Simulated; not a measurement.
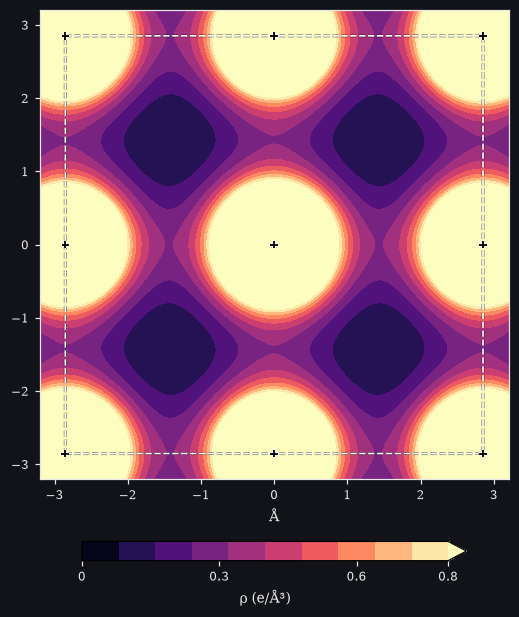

The valence charge density (pseudo) on a plane through atoms (crosses mark nuclei in the plane).

All numbers below come from DFT PBEsol, scalar-relativistic, plane waves, PAW.

Candidates:
A. Hf₃Si₂, a = 6.99 Å, b = 6.99 Å, c = 3.66 Å, α = 90.00°, β = 90.00°, γ = 90.00°. Space group P4/mbm; a cell that goes back to a database of computed crystals (as listed there, or changed since), not necessarily the ambient phase; computed pressure about −3 GPa in this cell.
B. SbAs, a = 5.71 Å, b = 5.71 Å, c = 5.71 Å, α = 90.00°, β = 90.00°, γ = 90.00°. Space group Fm-3m; changed on purpose from its base cell (volume × 0.97, shape and atoms relaxed); computed pressure about 2 GPa in this cell.

Q: Which system is this?

A: Candidate B: SbAs on the (001) plane of the conventional cell, which holds Sb and As. Sb–As (2.85 Å): the density is about 0.32 e/Å³ at the midpoint.

Wall time of the runs: PBEsol fixed-volume relaxation (2 atoms), 21 s on one thread of Arm Neoverse V1; PBEsol single point (10 atoms), 58 s on 2 threads of Arm Neoverse V2. The times give a sense of scale, and aren't a controlled comparison. The hosts were shared with other jobs. The program was a development build.
